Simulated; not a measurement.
# Geometry relaxation, with input and output: SrZn₁₅Se₁₆ (part 1 of 2)

- system: SrZn₁₅Se₁₆ (defect cell, 32 atoms in the cell)
- method: DFT PBEsol, scalar-relativistic, plane waves, PAW, no spin polarisation

The structure derives from a Materials Project entry. It belongs to a series of runs on one base structure; here: Sr_Zn, charge +0, atoms relaxed at the host's cell.

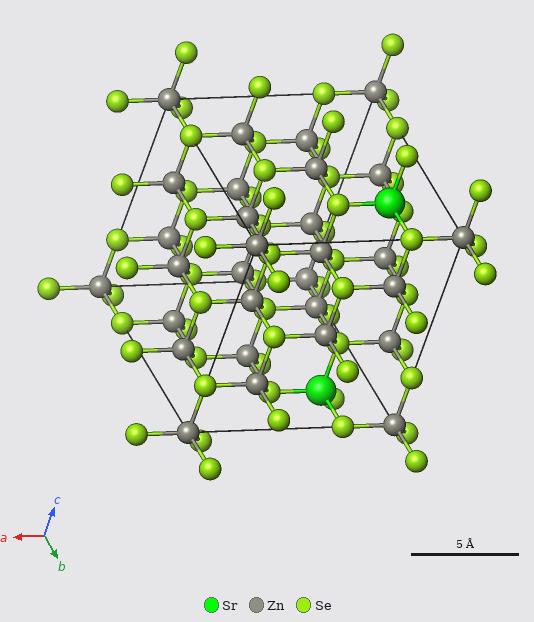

**Figure 1.** The structure as given in the input (ball-and-stick view of the cell of the calculation, seen at an oblique angle; bonded neighbours outside the cell are drawn too). An atom can appear more than once, as a periodic image. Near neighbours in the periodic cell (some may lie outside the picture): Sr has 4 Se at 2.44 Å; Zn has 4 Se at 2.44 Å; Se has 1 Sr at 2.44 Å and 3 Zn at 2.44 Å; Se has 4 Zn at 2.44 Å.

## Results in brief

```tsv
quantity	value
outcome	converged
electrons treated	446
free energy	−139515.6902 eV
Fermi energy	8.373 eV
gap on the k-point mesh	3.01 eV
final volume	715.05 Å³
largest force (length of the vector) at the end	0.036 eV/Å
hardware	8 threads of Arm Neoverse V1, 24 GiB of memory available, shared host
wall time	49 s (CPU time 6.1 min)
peak memory	2.2 GiB
```

## Input
```yaml
crystal:
  lattice:
    - [5.6332473133, -5.6332473133, 5.6332473133]
    - [-5.6332473133, 5.6332473133, 5.6332473133]
    - [-5.6332473133, -5.6332473133, -5.6332473133]
  atoms:
    - { symbol: Sr, position: [0.25, 0.75, 0.0] }
    - { symbol: Zn, position: [0.5, 0.75, 0.75] }
    - { symbol: Zn, position: [0.75, 0.75, 0.5] }
    - { symbol: Zn, position: [0.0, 0.0, 1.0] }
    - { symbol: Zn, position: [0.25, 0.0, 0.75] }
    - { symbol: Zn, position: [0.0, 0.75, 0.25] }
    - { symbol: Zn, position: [0.75, 0.25, 0.0] }
    - { symbol: Zn, position: [0.5, 0.0, 0.5] }
    - { symbol: Zn, position: [0.75, 0.0, 0.25] }
    - { symbol: Zn, position: [0.0, 0.25, 0.75] }
    - { symbol: Zn, position: [0.5, 0.5, 0.0] }
    - { symbol: Zn, position: [0.25, 0.25, 0.5] }
    - { symbol: Zn, position: [0.75, 0.5, 0.75] }
    - { symbol: Zn, position: [0.5, 0.25, 0.25] }
    - { symbol: Zn, position: [0.0, 0.5, 0.5] }
    - { symbol: Zn, position: [0.25, 0.5, 0.25] }
    - { symbol: Se, position: [0.25, 0.0, 0.0] }
    - { symbol: Se, position: [0.5, 0.0, 0.75] }
    - { symbol: Se, position: [0.75, 0.0, 0.5] }
    - { symbol: Se, position: [0.0, 0.25, 0.0] }
    - { symbol: Se, position: [0.25, 0.25, 0.75] }
    - { symbol: Se, position: [0.0, 0.0, 0.25] }
    - { symbol: Se, position: [0.75, 0.5, 0.0] }
    - { symbol: Se, position: [0.5, 0.25, 0.5] }
    - { symbol: Se, position: [0.75, 0.25, 0.25] }
    - { symbol: Se, position: [0.0, 0.5, 0.75] }
    - { symbol: Se, position: [0.5, 0.75, 0.0] }
    - { symbol: Se, position: [0.25, 0.5, 0.5] }
    - { symbol: Se, position: [0.75, 0.75, 0.75] }
    - { symbol: Se, position: [0.5, 0.5, 0.25] }
    - { symbol: Se, position: [0.0, 0.75, 0.5] }
    - { symbol: Se, position: [0.25, 0.75, 0.25] }
  host:
    lattice:
      - [0.0, 2.8166236567, 2.8166236567]
      - [2.8166236567, 0.0, 2.8166236567]
      - [2.8166236567, 2.8166236567, 0.0]
    atoms:
      - { symbol: Zn, position: [0.0, 0.0, 0.0] }
      - { symbol: Se, position: [0.75, 0.75, 0.75] }
basis:
  ecutwfc: 420
  xc_grid: 2
kpoints:
  mp_grid: { grid: [2, 2, 2], shift: [0.5, 0.5, 0.5] }
hamiltonian:
  xc: pbesol
scf:
  occupations: { method: gaussian, width: 0.02 }
output:
  forces: true
  stress: false
  eigenvalues: true
  charged_corrections: { defect_position: [0.25, 0.75, 0.0] }
relax:
  adjacent_minimum: "off"
  f_tol: 0.03
  max_steps: 40
```

Command:
```bash
dft run input.yaml --threads 8 --pin off --max-ram 16384MiB --backend cpu --events-out ev --progress --plain --runs-dir out
```

## Output
```
Engine: dft, aarch64-unknown-linux-gnu
Pseudopotentials: kind: paw
Pseudopotential: Sr, paw, valence charge 10, recommended cutoff 420 eV (normal), Sr.paw
Pseudopotential: Zn, paw, valence charge 12, recommended cutoff 420 eV (normal), Zn.paw
Pseudopotential: Se, paw, valence charge 16, recommended cutoff 420 eV (normal), Se.paw
Functional definition: PBEsol
  exchange = pbesol_x
  correlation = pbesol_c
Crystal: 32 atoms, lattice volume = 715.050 Å³
Basis set: ecut = 420 eV, 14027 PW (Γ), exchange–correlation on 144×144×144 points (8 copies of the dense FFT grid, shifted against one another)
Bands: 268, of which v1, the nominal top of the filled ones, is band 223 counted from 1 (222 counted from 0)
Symmetry: 24 space group operations
Space group: I-43m (ITA 217), of the structure as read, at distance tolerance 8.9e-5 Å
k-points: 2 of 8 (time reversal used)
Non-local potential: Sr, projectors of the file, l = 0: 3, l = 1: 2, l = 2: 2
Non-local potential: Zn, projectors of the file, l = 0: 2, l = 1: 2, l = 2: 3, l = 3: 1
Non-local potential: Se, projectors of the file, l = 0: 2, l = 1: 2, l = 2: 3, l = 3: 1
PAW form: soft (Blöchl's): semilocal exchange-correlation on the pseudo side does not see the compensation charge
PAW frozen core: Sr, regenerated for the run's functional, and the local potential with it (the file was generated under x = pbe(κ = 0.804, μ = 0.2195149727645171), c = pbe(β = 0.06672455060314922))
PAW frozen core: Zn, regenerated for the run's functional, and the local potential with it (the file was generated under x = pbe(κ = 0.804, μ = 0.2195149727645171), c = pbe(β = 0.06672455060314922))
PAW frozen core: Se, regenerated for the run's functional, and the local potential with it (the file was generated under x = pbe(κ = 0.804, μ = 0.2195149727645171), c = pbe(β = 0.06672455060314922))
PAW one-centre angular grid: Sr, 110 points (default); XC on 64 Gauss nodes
PAW one-centre angular grid: Zn, 590 points (default); XC on 64 Gauss nodes
PAW one-centre angular grid: Se, 590 points (default); XC on 64 Gauss nodes
Initial density: superposition of atomic densities (neutral atoms: chi_scale 0, normalization atom), corrected by the library's trained network
Initial wavefunctions: pseudopotential atomic-orbital guess
Functional: x = pbesol(κ = 0.804, μ = 0.12345679012345678), c = pbesol(β = 0.046)
SCF iter   1: F=—  HF=-139512.524913 eV  |F-HF|=—  |Δ(HF+E_count)|=         —  Δρ=4.00e-3  dr2=1.13e-1  ethr=1.77e-3  ⟨swp⟩=6.0  Hψ=2140  notcnv=0  defer=9
preconditioner: auto → Resta (q_TF=auto, 2.522 Å⁻¹)  ε∞=5.5  [insulator: Δε(μ)=3.052 eV  Ē_g=11.041 eV  σ=0.020 eV  W_gap=1.00  n_scr=200 (ndim 8)  ℏωp=23.4 eV  f_vac=0.106  D(μ)=0.00/eV (n_scr^D=0)  ε∞_Penn≈5.5]
SCF iter   2: F=—  HF=-139512.494845 eV  |F-HF|=—  |Δ(HF+E_count)|=   3.01e-2  Δρ=1.37e-3  dr2=2.31e-2  ethr=2.53e-5  ⟨swp⟩=2.0  Hψ=876  notcnv=0  defer=78
SCF iter   3: F=—  HF=-139512.491334 eV  |F-HF|=—  |Δ(HF+E_count)|=   3.51e-3  Δρ=1.11e-3  dr2=8.30e-3  ethr=5.17e-6  ⟨swp⟩=2.0  Hψ=743  notcnv=0  defer=78
SCF iter   4: F=—  HF=-139512.490238 eV  |F-HF|=—  |Δ(HF+E_count)|=   1.10e-3  Δρ=3.40e-4  dr2=1.06e-3  ethr=1.86e-6  ⟨swp⟩=2.0  Hψ=704  notcnv=0  defer=78
SCF iter   5: F=—  HF=-139512.490650 eV  |F-HF|=—  |Δ(HF+E_count)|=   4.12e-4  Δρ=1.46e-4  dr2=1.60e-4  ethr=2.38e-7  ⟨swp⟩=2.0  Hψ=736  notcnv=0  defer=78
SCF iter   6: F=—  HF=-139512.490825 eV  |F-HF|=—  |Δ(HF+E_count)|=   1.75e-4  Δρ=2.71e-5  dr2=4.75e-6  ethr=3.58e-8  ⟨swp⟩=2.0  Hψ=741  notcnv=0  defer=78
SCF iter   7: F=-139512.490833 eV  HF=-139512.490834 eV  |F-HF|=8.46e-7  |Δ(HF+E_count)|=   8.95e-6  Δρ=1.42e-5  dr2=1.08e-6  ethr=1.06e-9  ⟨swp⟩=10.0  Hψ=2821  notcnv=0
SCF 1 converged in 7 iterations: F = -139512.490833 eV  dr2 = 1.08e-6
  greatest PAW one-centre occupation: 1.000 electrons in one spin orbital (limit 2), on the Se atom at site 16 (counted from 0), in its partial waves of l = 2
relax step   1: F+E_penalty+E_count = -139512.49083348 eV  Δ(F+E_penalty+E_count) = +0.000e0 eV  max|allowed force component| = 2.740e0 eV/Å  Δτ_max = 0.0000 Å  (7 SCF iters, dr2 threshold 2.25e-5 eV, accepted)
Initial density: handed on by an earlier stage of this run
Initial wavefunctions: those handed on with the density
iter 1 solved again at ethr=6.12e-5 eV; its pass at ethr=3.10e-3 eV (dr2=2.73e-1 eV) is discarded
SCF iter   1: F=—  HF=-139515.111316 eV  |F-HF|=—  |Δ(HF+E_count)|=         —  Δρ=8.01e-3  dr2=2.74e-1  ethr=6.12e-5  ⟨swp⟩=1.5  Hψ=1891  notcnv=0  defer=77
preconditioner: auto → Resta (q_TF=auto, 2.522 Å⁻¹)  ε∞=5.4  [insulator: Δε(μ)=3.112 eV  Ē_g=11.117 eV  σ=0.020 eV  W_gap=1.00  n_scr=200 (ndim 8)  ℏωp=23.4 eV  f_vac=0.099  D(μ)=0.00/eV (n_scr^D=0)  ε∞_Penn≈5.4]
SCF iter   2: F=—  HF=-139515.016609 eV  |F-HF|=—  |Δ(HF+E_count)|=   9.47e-2  Δρ=3.87e-3  dr2=7.29e-2  ethr=6.12e-5  ⟨swp⟩=2.0  Hψ=782  notcnv=0  defer=77
SCF iter   3: F=—  HF=-139514.991561 eV  |F-HF|=—  |Δ(HF+E_count)|=   2.50e-2  Δρ=6.04e-4  dr2=2.94e-3  ethr=1.63e-5  ⟨swp⟩=2.5  Hψ=803  notcnv=0  defer=77
SCF iter   4: F=—  HF=-139514.992955 eV  |F-HF|=—  |Δ(HF+E_count)|=   1.39e-3  Δρ=7.83e-4  dr2=2.57e-3  ethr=6.60e-7  ⟨swp⟩=2.0  Hψ=790  notcnv=0  defer=77
SCF iter   5: F=—  HF=-139514.991249 eV  |F-HF|=—  |Δ(HF+E_count)|=   1.71e-3  Δρ=6.65e-5  dr2=4.91e-5  ethr=5.77e-7  ⟨swp⟩=2.0  Hψ=705  notcnv=0  defer=77
SCF iter   6: F=-139514.991249 eV  HF=-139514.991260 eV  |F-HF|=1.13e-5  |Δ(HF+E_count)|=   1.08e-5  Δρ=2.74e-5  dr2=7.74e-6  ethr=1.10e-8  ⟨swp⟩=11.0  Hψ=2642  notcnv=0
SCF 2 converged in 6 iterations: F = -139514.991249 eV  dr2 = 7.74e-6
relax step   2: F+E_penalty+E_count = -139514.99124865 eV  Δ(F+E_penalty+E_count) = -2.500e0 eV  max|allowed force component| = 9.680e-1 eV/Å  Δτ_max = 0.1996 Å  (6 SCF iters, dr2 threshold 1.00e-4 eV, accepted)
SCF iter   1: F=—  HF=-139515.798560 eV  |F-HF|=—  |Δ(HF+E_count)|=         —  Δρ=8.21e-3  dr2=2.94e-1  ethr=6.33e-4  ⟨swp⟩=4.0  Hψ=1247  notcnv=0  defer=74
preconditioner: auto → Resta (q_TF=auto, 2.522 Å⁻¹)  ε∞=5.4  [insulator: Δε(μ)=3.021 eV  Ē_g=11.139 eV  σ=0.020 eV  W_gap=1.00  n_scr=200 (ndim 8)  ℏωp=23.4 eV  f_vac=0.099  D(μ)=0.00/eV (n_scr^D=0)  ε∞_Penn≈5.4]
SCF iter   2: F=—  HF=-139515.701227 eV  |F-HF|=—  |Δ(HF+E_count)|=   9.73e-2  Δρ=3.95e-3  dr2=7.34e-2  ethr=6.60e-5  ⟨swp⟩=2.0  Hψ=940  notcnv=0  defer=78
SCF iter   3: F=—  HF=-139515.676996 eV  |F-HF|=—  |Δ(HF+E_count)|=   2.42e-2  Δρ=6.87e-4  dr2=3.88e-3  ethr=1.65e-5  ⟨swp⟩=2.5  Hψ=797  notcnv=0  defer=78
SCF iter   4: F=—  HF=-139515.677672 eV  |F-HF|=—  |Δ(HF+E_count)|=   6.77e-4  Δρ=6.59e-4  dr2=2.09e-3  ethr=8.69e-7  ⟨swp⟩=2.0  Hψ=813  notcnv=0  defer=78
SCF iter   5: F=—  HF=-139515.676518 eV  |F-HF|=—  |Δ(HF+E_count)|=   1.15e-3  Δρ=9.07e-5  dr2=8.18e-5  ethr=4.69e-7  ⟨swp⟩=2.0  Hψ=704  notcnv=0  defer=78
SCF iter   6: F=-139515.676526 eV  HF=-139515.676529 eV  |F-HF|=2.88e-6  |Δ(HF+E_count)|=   1.15e-5  Δρ=4.12e-5  dr2=1.84e-5  ethr=1.31e-8  ⟨swp⟩=12.0  Hψ=3027  notcnv=0
SCF 3 converged in 6 iterations: F = -139515.676526 eV  dr2 = 1.84e-5
  greatest PAW one-centre occupation: 1.000 electrons in one spin orbital (limit 2), on the Se atom at site 30 (counted from 0), in its partial waves of l = 2
relax step   3: F+E_penalty+E_count = -139515.67652615 eV  Δ(F+E_penalty+E_count) = -6.853e-1 eV  max|allowed force component| = 5.612e-2 eV/Å  Δτ_max = 0.1783 Å  (6 SCF iters, dr2 threshold 5.86e-5 eV, accepted)
SCF iter   1: F=—  HF=-139515.692812 eV  |F-HF|=—  |Δ(HF+E_count)|=         —  Δρ=1.33e-3  dr2=7.21e-3  ethr=1.49e-5  ⟨swp⟩=3.0  Hψ=942  notcnv=0  defer=78
preconditioner: auto → Resta (q_TF=auto, 2.522 Å⁻¹)  ε∞=5.4  [insulator: Δε(μ)=3.006 eV  Ē_g=11.130 eV  σ=0.020 eV  W_gap=1.00  n_scr=200 (ndim 8)  ℏωp=23.4 eV  f_vac=0.099  D(μ)=0.00/eV (n_scr^D=0)  ε∞_Penn≈5.4]
SCF iter   2: F=—  HF=-139515.690497 eV  |F-HF|=—  |Δ(HF+E_count)|=   2.32e-3  Δρ=6.36e-4  dr2=1.63e-3  ethr=1.62e-6  ⟨swp⟩=3.0  Hψ=928  notcnv=0  defer=78
SCF iter   3: F=—  HF=-139515.689984 eV  |F-HF|=—  |Δ(HF+E_count)|=   5.12e-4  Δρ=1.16e-4  dr2=8.90e-5  ethr=3.65e-7  ⟨swp⟩=2.0  Hψ=784  notcnv=0  defer=78
SCF iter   4: F=—  HF=-139515.690255 eV  |F-HF|=—  |Δ(HF+E_count)|=   2.71e-4  Δρ=9.28e-5  dr2=4.59e-5  ethr=2.00e-8  ⟨swp⟩=2.0  Hψ=704  notcnv=0  defer=78
SCF iter   5: F=—  HF=-139515.690236 eV  |F-HF|=—  |Δ(HF+E_count)|=   1.90e-5  Δρ=1.30e-5  dr2=1.74e-6  ethr=1.03e-8  ⟨swp⟩=2.0  Hψ=723  notcnv=0  defer=78
SCF iter   6: F=—  HF=-139515.690237 eV  |F-HF|=—  |Δ(HF+E_count)|=   9.97e-7  Δρ=5.11e-6  dr2=2.47e-7  ethr=3.90e-10  ⟨swp⟩=2.0  Hψ=904  notcnv=0  defer=78
SCF iter   7: F=-139515.690237 eV  HF=-139515.690237 eV  |F-HF|=8.03e-9  |Δ(HF+E_count)|=   2.90e-8  Δρ=2.33e-6  dr2=4.49e-8  ethr=2.24e-11  ⟨swp⟩=11.0  Hψ=2666  notcnv=0
SCF 4 converged in 7 iterations: F = -139515.690237 eV  dr2 = 4.49e-8
  greatest PAW one-centre occupation: 1.000 electrons in one spin orbital (limit 2), on the Se atom at site 29 (counted from 0), in its partial waves of l = 2
relax step   4: F+E_penalty+E_count = -139515.69023715 eV  Δ(F+E_penalty+E_count) = -1.371e-2 eV  max|allowed force component| = 2.100e-2 eV/Å  Δτ_max = 0.0191 Å  (7 SCF iters, accepted)
```

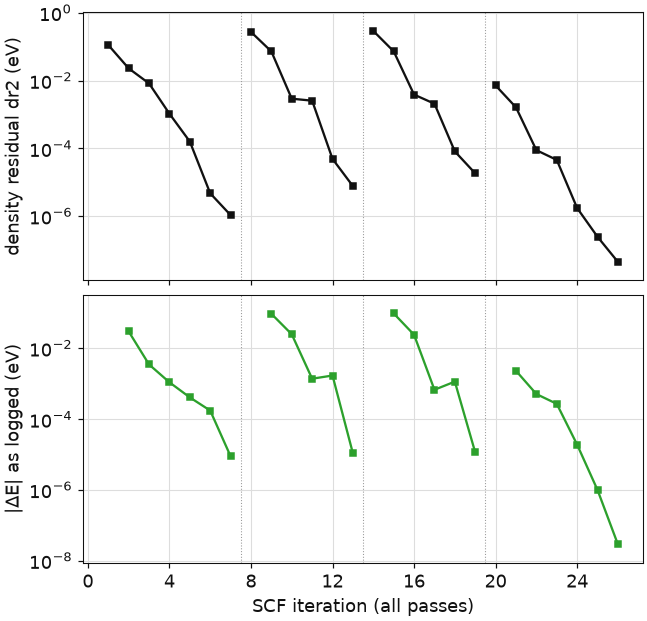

**Figure 2.** Convergence of the self-consistent field: density residual dr2 and size of the energy change against the SCF iteration. The dotted lines part the SCF passes of the relaxation: geometry steps, rejected trials and re-solves on a re-selected basis. The passes take 7, 6, 6 and 7 iterations.

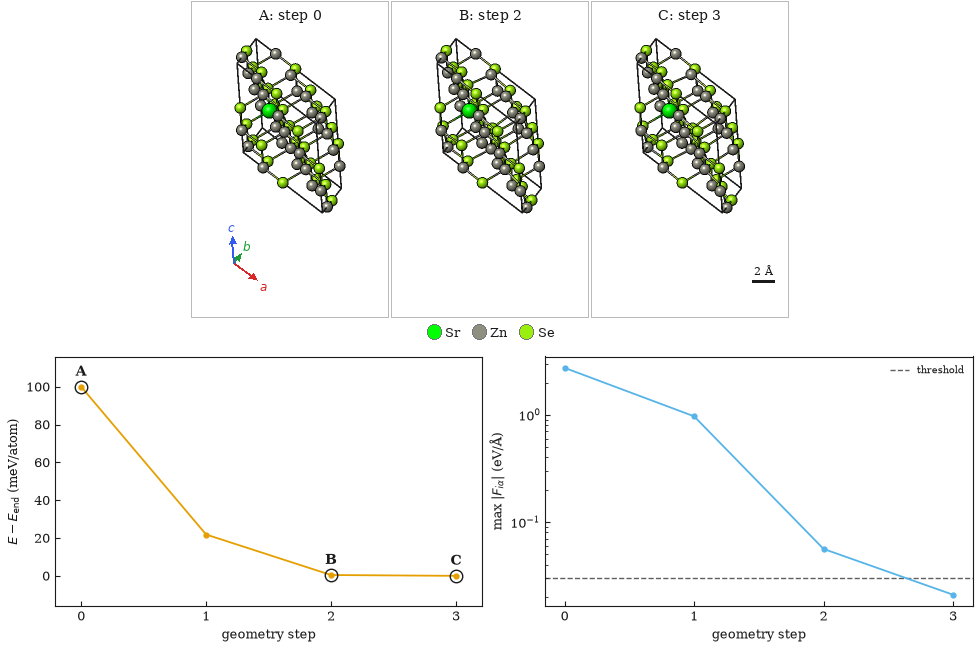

**Figure 3.** Frames of the relaxation (ball-and-stick view of the cell of the calculation (origin shifted), seen slightly off an axis) above the curves, on which the letters mark them (the first geometry is step 0 here and step 1 in the log).

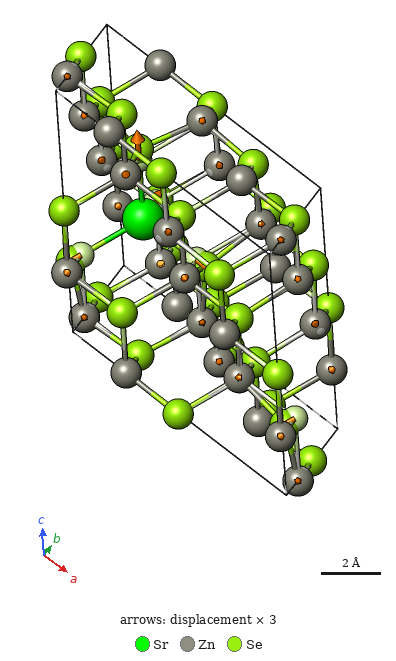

**Figure 4.** Start (faint) and end (solid) with the displacements as orange arrows, magnified 3 times (ball-and-stick view of the cell of the calculation (origin shifted), seen slightly off an axis). The largest moves, 0.40 Å, are those of Se17, Se26, Se27 and Se32. Largest moves by element: Se 0.40 Å, Zn 0.08 Å. Sr stays in place. The cell stays as it was. Among the contacts that change: Sr1–Se17 2.439 → 2.836 Å, Zn10–Se26 2.439 → 2.399 Å, Zn12–Se21 2.439 → 2.408 Å, Zn10–Se19 2.439 → 2.419 Å. Among the angles that change: Se23–Zn11–Se27 109.5° → 100.8°, Sr1–Se27–Zn2 109.5° → 101.6°, Zn2–Se27–Zn9 109.5° → 116.0°. After 3 geometry steps the energy has fallen by 100.0 meV per atom. Largest force component: 2.7 eV/Å at the start, 0.021 eV/Å at the end. (Atoms are counted from 1 in the order of the input.)

```
SCF converged after 7 iterations
Free energy (F): -139515.690237 eV
Harris-Foulkes:  -139515.690237 eV  (|F-HF|=8.03e-9)
Internal energy: -139515.690237 eV  (E = F + TS)
E sigma→0 (E₀):  -139515.690237 eV
Fermi energy:    8.373330 eV
--- Per-component energies (eV) ---
  E_band       = -6069.236700
  E_kinetic    = 4137.231171
  E_local      = -69369.700184  (includes V_loc(G=0)·N_el)
  E_nonlocal   = -55.358341
  E_hartree    = 32118.940038
  E_xc         = -3872.024094
  E_vxc        = -2534.477722  (∫ρ·V_xc dr)
  E_paw        = -59386.772781  (= ΣΔE_a)
  E_vpaw       = -2484.820974  (= ΣTr[D̂ρ^β])
  E_aug_tail   = -0.014819  (compensation charges beyond the density's cutoff)
  E_ewald      = -43116.221105
  E_core_change = 28.229878  (= ΣΔE_core)
  E_smearing   = -0.000000  (= −TS)
  E_closure    = 0.000000  (closes the sum)
  Σ components = -139515.690237   (vs F -139515.690237, Δ=0.00e0)
--- Forces (eV/Å), atoms counted from 1 ---
  atom   1  Sr     0.00000000    -0.00000000     0.00000000
  atom   2  Zn     0.02099600     0.02078537     0.02099600
  atom   3  Zn     0.00000000     0.00000000     0.00000000
  atom   4  Zn    -0.02099600     0.02099600    -0.02078537
  atom   5  Zn     0.02078537     0.02099600     0.02099600
  atom   6  Zn    -0.02099600     0.02078537    -0.02099600
  atom   7  Zn    -0.00000000    -0.00000000     0.00000000
  atom   8  Zn    -0.02099600    -0.02099600     0.02078537
  atom   9  Zn    -0.02078537    -0.02099600     0.02099600
  atom  10  Zn     0.02099600    -0.02078537    -0.02099600
  atom  11  Zn     0.02099600    -0.02099600    -0.02078537
  atom  12  Zn    -0.00000000     0.00000000    -0.00000000
  atom  13  Zn    -0.02078537     0.02099600    -0.02099600
  atom  14  Zn    -0.02099600    -0.02078537     0.02099600
  atom  15  Zn     0.02099600     0.02099600     0.02078537
  atom  16  Zn     0.02078537    -0.02099600    -0.02099600
  atom  17  Se     0.00502448    -0.00502448    -0.00502448
  atom  18  Se    -0.00133680    -0.00133680    -0.00483398
  atom  19  Se     0.00133680     0.00483398    -0.00133680
  atom  20  Se    -0.00133680     0.00133680     0.00483398
  atom  21  Se    -0.00483398     0.00133680     0.00133680
  atom  22  Se     0.00483398    -0.00133680     0.00133680
  atom  23  Se     0.00133680    -0.00133680     0.00483398
  atom  24  Se     0.00483398     0.00133680    -0.00133680
  atom  25  Se     0.00133680     0.00133680    -0.00483398
  atom  26  Se    -0.00502448    -0.00502448     0.00502448
  atom  27  Se    -0.00502448     0.00502448    -0.00502448
  atom  28  Se    -0.00483398    -0.00133680    -0.00133680
  atom  29  Se     0.00133680    -0.00483398     0.00133680
  atom  30  Se    -0.00133680     0.00483398     0.00133680
  atom  31  Se    -0.00133680    -0.00483398    -0.00133680
  atom  32  Se     0.00502448     0.00502448     0.00502448
  max |Σ_I F_I| component: 6.94e-18 eV/Å
--- Band table (eV) ---
```
